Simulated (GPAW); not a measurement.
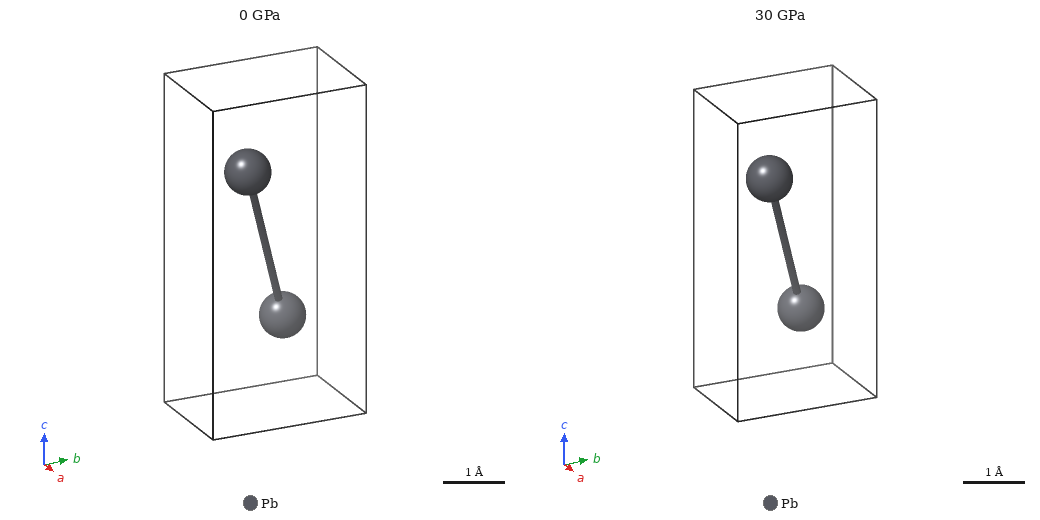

Pb, hexagonal close-packed (Mg type), space group P6₃/mmc (No. 194), relaxed (cell and atoms) under a series of hydrostatic pressures; the conventional cell is drawn at the lowest and the highest, to one scale (sticks follow a distance rule). The start was a structure as deposited in the Crystallography Open Database. This isn't the form of Pb at room conditions, which is fcc.

Alike in all runs: GPAW 26.7.0; functional PBEsol; potentials PAW data sets generated in the run's folder for this functional; cutoff 600 eV; k mesh 7 × 7 × 4 on the run's cell of 2 atoms; occupations fermi-dirac, width 0.05 eV; no spin polarisation; no spin-orbit coupling.

```tsv
pressure (GPa)	volume (Å³/atom)	a (Å)	c (Å)
0.0	29.591	3.506	5.560
2.0	28.525	3.462	5.495
5.0	27.249	3.410	5.410
10.1	?	?	?
20.0	23.504	3.246	5.151
30.0	22.035	3.177	5.042
```

Fit a third-order Birch-Murnaghan equation to the rows given and use it to fill in the volume that is left out.

The fit gives V0 = 29.57 Å³/atom, B0 = 50 GPa and B0′ = 4.8, which puts the volume at 10.1 GPa at 25.64 Å³/atom. The run gave volume 25.640 Å³/atom; a 3.342 Å; c 5.303 Å.

Which axis yields most up to 30 GPa?

The axes shrink nearly alike: a −9.4 %, c −9.3 %, against −25.5 % in volume.

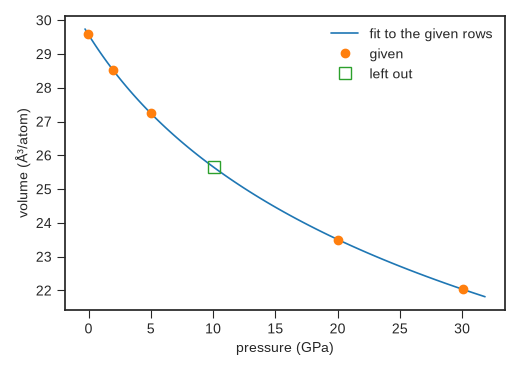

Volume against pressure, with the fit. The structure was kept in its own symmetry, so a change to another phase within this range wouldn't be seen.

Caveat: the grids may change between steps; spin-orbit coupling is left out, which matters for Pb, in volumes and forces too.

Time and hardware: 6 timed runs behind this (PBEsol cell relaxation; inputs of 2 atoms) took 32 to 56 s of wall time each (median 43 s), on one thread of AMD EPYC 9R45 (Zen 5). The hosts were shared, so the times are rough.
